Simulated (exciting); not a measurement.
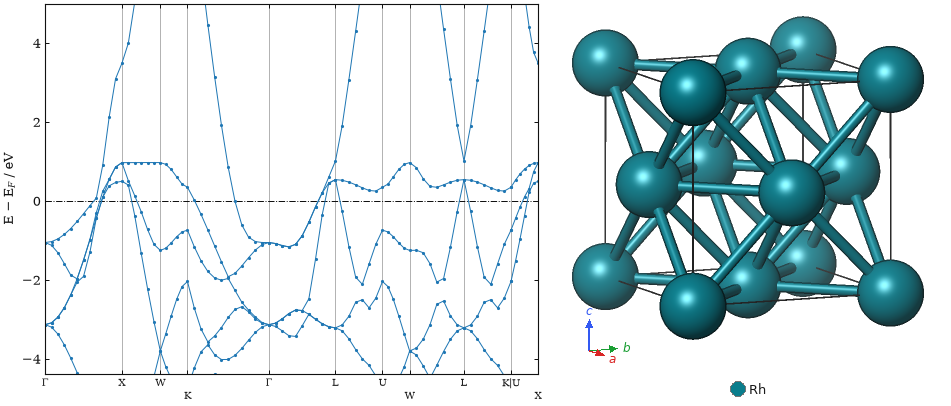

Band structure, beside the structure. Energies are counted from the Fermi level.

This input was run:

```xml
<input>
  <title>Rh</title>
  <structure speciespath="./" tshift="false">
    <crystal scale="1">
      <basevect>0.000000000000 3.586416725621 3.586416725621</basevect>
      <basevect>3.586416725621 0.000000000000 3.586416725621</basevect>
      <basevect>3.586416725621 3.586416725621 0.000000000000</basevect>
    </crystal>
    <species speciesfile="Rh.xml" rmt="2.3">
      <atom coord="0.000000000000 0.000000000000 0.000000000000"/>
    </species>
  </structure>
  <groundstate do="fromscratch" ngridk="12 12 12" rgkmax="9" gmaxvr="14" lmaxapw="10" lmaxmat="10" lmaxvr="8" stype="Fermi Dirac" swidth="0.00183747" nempty="12" ValenceRelativity="iora*" epsengy="1e-05" epspot="1e-05" maxscl="60" outputlevel="low">
    <libxc exchange="XC_GGA_X_B88" correlation="XC_GGA_C_LYP"/>
  </groundstate>
  <properties>
    <bandstructure>
      <plot1d>
        <path steps="80">
          <point coord="0 0 0" label="G"/>
          <point coord="0.5 0 0.5" label="X"/>
          <point coord="0.5 0.25 0.75" label="W"/>
          <point coord="0.375 0.375 0.75" label="K"/>
          <point coord="0 0 0" label="G"/>
          <point coord="0.5 0.5 0.5" label="L"/>
          <point coord="0.625 0.25 0.625" label="U"/>
          <point coord="0.5 0.25 0.75" label="W"/>
          <point coord="0.5 0.5 0.5" label="L"/>
          <point coord="0.375 0.375 0.75" label="K" breakafter="true"/>
          <point coord="0.625 0.25 0.625" label="U"/>
          <point coord="0.5 0 0.5" label="X"/>
        </path>
      </plot1d>
    </bandstructure>
  </properties>
</input>
```

System: fcc Rh, space group Fm-3m, 1 atom in the primitive cell.

Computed with exciting: BLYP, all-electron LAPW+lo, shipped species files, valence relativity iora*, no spin polarisation, no spin-orbit coupling, 12×12×12 k mesh, Fermi-Dirac smearing of 0.05 eV.

Does this material conduct, going by its bands?

Answer. A metal: 4 bands cross the Fermi level along this path.

On which lines of the path do bands cross the Fermi level?

Answer. Bands cross the Fermi level on Γ–X, X–W, K–Γ, Γ–L, L–U, W–L, L–K and U–X, and not on W–K and U–W.

Bands are joined in order of energy, so crossings between the computed points show as kinks or gaps.

Timing: the BLYP band structure behind this took 20 s of wall time on one thread of Intel Xeon Platinum 8488C (Sapphire Rapids). The command was `OMP_NUM_THREADS=1 exciting_smp`. The host was shared with other jobs, which can slow a run.
